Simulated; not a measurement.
```
CELL_PARAMETERS angstrom
5.01773 0.00000 0.00000
0.00000 5.01773 0.00000
0.00000 0.00000 5.01773
ATOMIC_POSITIONS crystal
Nd 0.00000 0.00000 0.00000
Nd 0.50000 0.50000 0.00000
Nd 0.50000 0.00000 0.50000
Nd 0.00000 0.50000 0.50000
O 0.50000 0.00000 0.00000
O 0.00000 0.50000 0.00000
O 0.00000 0.00000 0.50000
O 0.50000 0.50000 0.50000
```

Space group Fm-3m; a cell that goes back to a database of computed crystals (as listed there, or changed since), not necessarily the ambient phase; the SCF solution may not be the lowest one; no Hubbard U on the f states and no spin–orbit coupling; the program warned that an open shell was started evenly filled; spin-polarised.

Method: Kohn-Sham DFT of a periodic cell, PBE, built-in PAW.

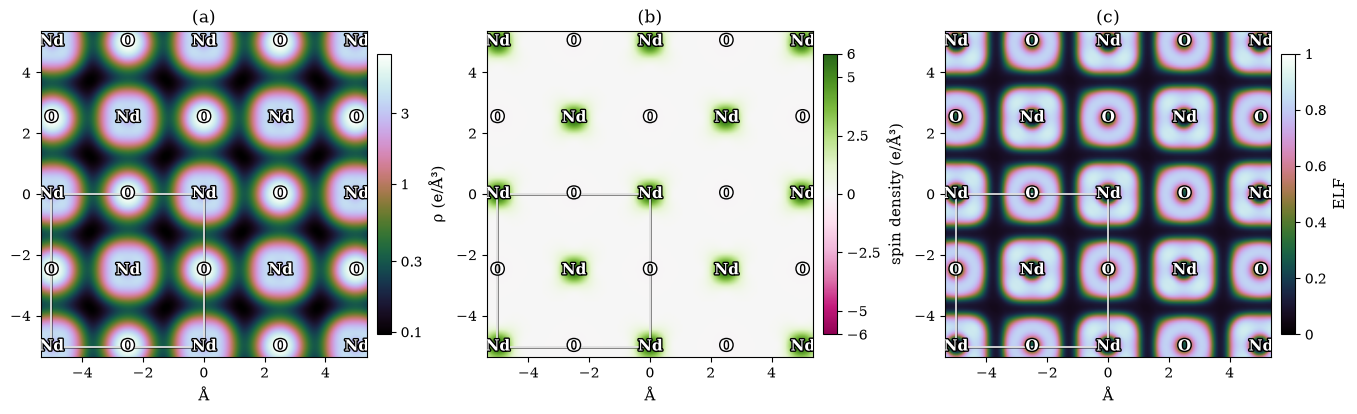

NdO. (a) valence charge density (pseudo); (b) magnetisation density (up minus down); (c) ELF on the (001) plane of the conventional cell.

In a PAW calculation such maps are meaningful between the atoms, not at the nuclei.

Describe what can be read from this map.

- The section cuts through Nd and O sites.
- Nd–O (2.51 Å): ρ at the midpoint is about 0.33 e/Å³; the ELF is about 0.10 at the midpoint; no localised pair shows between them.
- Between the atoms the lowest density in this plane is 0.1 e/Å³.
- The features right at Nd lie inside the PAW spheres, where the map follows smoothed inner orbitals and isn't to be read closely.
- The largest spin moments sit on Nd: +3.2 μB (×4) in one cell of 8 atoms, with smaller moments on O (up to −0.05 μB): parallel main moments, as the calculation's own cell holds one site of this kind. The cell of the calculation (2 atoms) carries 3.6 μB of net spin moment.

The PBE single point behind this (2 atoms in its input) took 3.8 s of wall time on 2 threads of Intel Xeon Platinum 8581C (Emerald Rapids), with a peak memory of 0.38 GiB. Launch command: `dft run input.yaml --threads 2 --pin off --max-ram 5120MiB --backend cpu --events-out ev --progress --plain --runs-dir out`. The host was shared, so the time is rough. The program was a development build.
